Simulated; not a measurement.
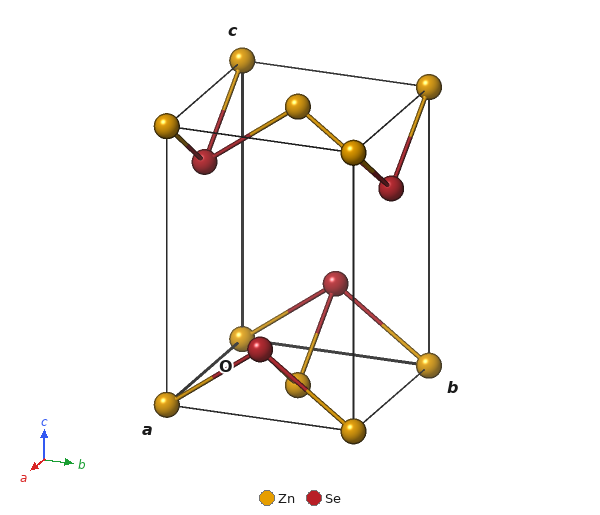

One unit cell is drawn above. Crystal: ZnSe, the input geometry of an electronic-structure calculation (not necessarily at equilibrium). All values are computed from the atomic coordinates in the standard setting (tolerance 0.002 Å).

```
Zn Se
1.0
     4.10770    0.00000    0.00000
     0.00000    4.10770    0.00000
     0.00000    0.00000    6.07035
Zn Se
2 2
Direct
  0.00000 0.00000 0.00000
  0.50000 0.50000 0.00000
  0.00000 0.50000 0.24628
  0.50000 0.00000 0.75372
```

**What is its point group?**

4/mmm (D4h), order 16, tetragonal system: one fourfold axis, four twofold axes, five mirror planes, an inversion centre.

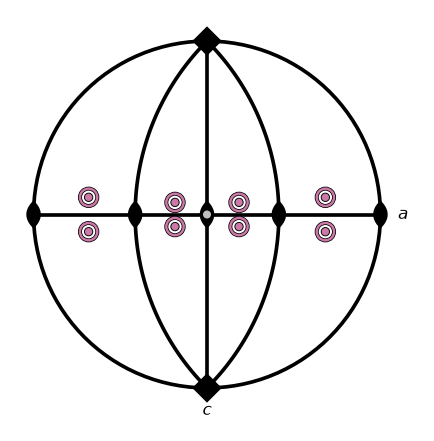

Stereographic projection: filled dots lie in the upper hemisphere, open rings in the lower; heavy lines are mirror planes (a heavy rim: a mirror in the plane of the page); lens, triangle, square and hexagon are 2-, 3-, 4- and 6-fold axes, a lens in an open square is −4, a triangle in an open hexagon −6; thin dashed diameters join the ends of axes that lie in the page; a small open circle marks inversion. The poles are one general form. The b axis points at the viewer.

**What does this class allow?**

Class 4/mmm is centrosymmetric, so neither piezoelectric nor pyroelectric; it is not chiral. Its Laue class is 4/mmm.

Timing: the PBE+D3(BJ) single point behind this (4 atoms in its input) needed 3.6 s of wall time on one thread (processor not recorded). The program was a development build.
